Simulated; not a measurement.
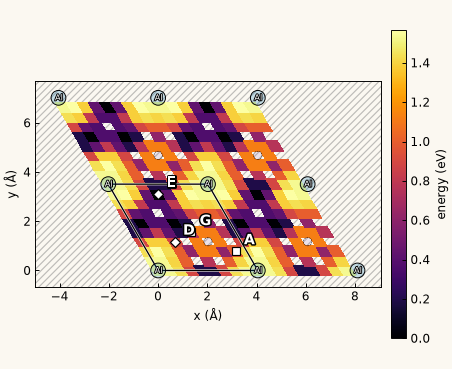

C on an AlAs(111) slab cut from the F-43m phase, its upper half relaxed before the scan (4 atoms of substrate and one adsorbate in a 1 × 1 cell). 
- C is moved over the surface cell; relaxed at each place: the height of the adsorbate's atoms; substrate rigid; the origin of the map has the adsorbate above Al4.
- Places are given modulo a cell vector. The map is drawn in real space over the plane of the surface.
- The scan uses a 9 × 9 grid; 16 points were computed and 57 follow by symmetry. At 8 points there is no value.
- All energies are given in eV relative to the lowest grid point.
- Energies and slopes of some neighbouring points disagree (a jump in structure or state, or too coarse a mesh). The magnetic moment jumps between some neighbouring points. With one adsorbate in each 1 × 1 cell, its nearest image is 4.0 Å away, so neighbouring adsorbates interact.
- Computed with an electronic-structure code, DFT PBE, scalar-relativistic, plane waves, PAW. Settings: cutoff 420 eV, k-mesh 9×9×1, gaussian smearing 0.05 eV, spin-polarised.

The picture shows one coloured cell a grid point, labelled circles for the atoms of the top layer and small ones for the second layer, the outline of one cell of the 2 × 2 shown, hatched blanks where no value was computed, lettered points.

Question: Rank the lettered points by energy, lowest first.

Answer: E (0.00 eV), G (0.76 eV), D (0.89 eV), A (1.00 eV).

PAW datasets: the set soft_1.

Cost: the run behind this (5 atoms in its input) took 62 min on one thread of Intel Xeon Platinum 8488C (Sapphire Rapids). Command: `dft run input.yaml --threads 1 --pin off --max-ram 3072MiB --backend cpu --events-out ev --progress --plain --runs-dir out`. The host was shared with other jobs. The program was a development build.
